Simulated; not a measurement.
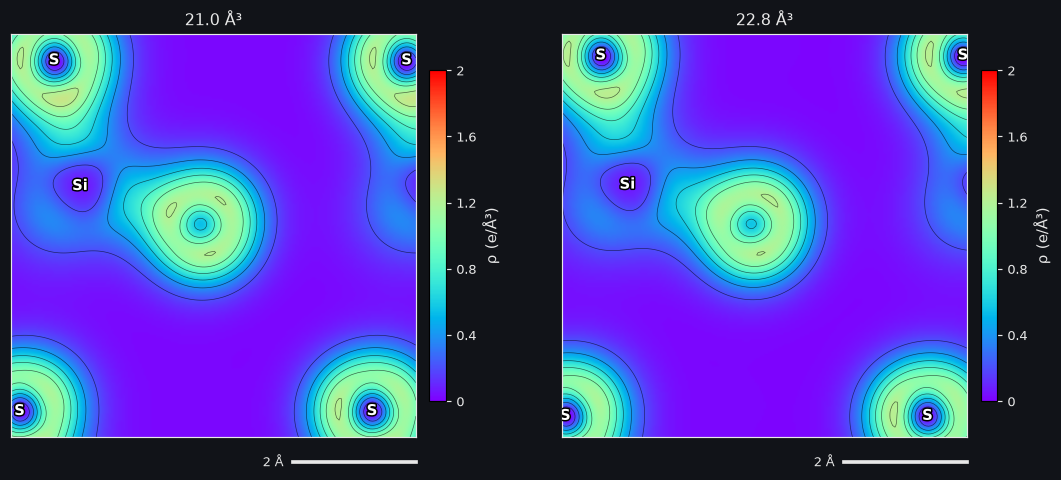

SiS$_{2}$. The valence pseudo-density of cells scaled evenly to different volumes (given per atom above each panel), on the (001) plane of each (indices in the axes of the cell below), at one length scale and on one colour scale.

A structure from a database of computed crystals, not necessarily the ambient phase.

Method: Kohn-Sham DFT of a periodic cell, PBE, built-in PAW.

The largest cell:

```xyz
6
Lattice="-2.7980 2.7980 4.3657 2.7980 -2.7980 4.3657 2.7980 2.7980 -4.3657" Properties=species:S:1:pos:R:3 pbc="T T T"
S     1.3990    1.5836    3.2743
S     1.5836   -1.3990    5.4571
S     1.2144    4.1970    1.0914
S     1.3990    1.2144   -1.0914
Si    0.0000    0.0000    0.0000
Si    0.0000    2.7980    2.1829
```

| volume (Å³/atom) | Si–S contact in the plane (Å) | ρ at its midpoint (e/Å³) | pressure (GPa) | gap on the mesh (eV) | 
| --- | --- | --- | --- | --- |
| 21.00 | 2.092 | 0.881 | 8.0 | 3.15 | 
| 21.89 | 2.122 | ? | ? | ? | 
| 22.79 | 2.150 | 0.804 | 0.6 | 3.26 | 

Estimate the missing row, and compare with the calculation.

Answer. Over the known rows ln ρ falls by 1.58 per Å of Si–S distance (the line through the two), which gives 0.840 e/Å³ at 2.122 Å; the calculation gives 0.841 e/Å³. For the pressure, a straight line in volume between the neighbouring rows gives 4.3 GPa; the calculation gives 3.9, lower because pressure rises ever faster on compression. For the gap on the mesh, a straight line in volume between the neighbouring rows gives 3.20 eV; the calculation gives 3.21.

Timing: 3 timed runs behind this (PBE single point; inputs of 6 atoms) needed 7.4 to 7.5 s of wall time each, on 2 threads of Arm Neoverse V1. Launch command: `dft run input.yaml --threads 2 --pin off --max-ram 5120MiB --backend cpu --events-out ev --progress --plain --runs-dir out`. The hosts were shared, so the times are rough. The program was a development build.
